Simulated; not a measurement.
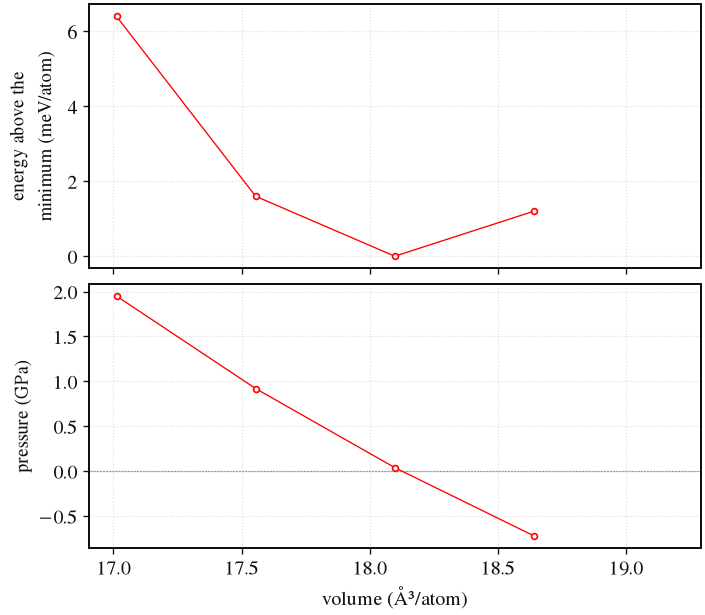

The picture above shows the energy above the minimum and pressure against volume for Li₃Pb, space group Fm-3m (No. 225).

Cell as given: a = 4.678 Å, b = 4.678 Å, c = 4.678 Å, α = 60.00°, β = 60.00°, γ = 60.00°; 4 atoms.

Method: third-order Birch-Murnaghan fit to density functional energies at scaled volumes of the given relaxed cell, shape and atoms relaxed at each volume (as far as symmetry leaves them free); energies count from the fitted minimum; plane waves with PAW datasets, Γ-centred k mesh. Level: PBEsol, no spin polarisation.

- wave cutoff: 420 eV
- k mesh: 12×12×12
- occupations: Gaussian
- smearing width: 0.1 eV

The point at volume 19.184 Å³/atom is left out of the plot. What does the calculation give there?

```json
{"volume (Å³/atom)": "19.184", "energy above the minimum (meV/atom)": "4.8", "pressure (GPa)": "-1.38"}
```

Wall time of the runs with 4 atoms in the input, where recorded: PBEsol single point (4 runs), 4.1 to 5 s each; PBEsol cell relaxation, 16 s. They ran on one thread of Arm Neoverse V2. This isn't a like-for-like benchmark. The hosts were shared, so the times are rough. The program was a development build.
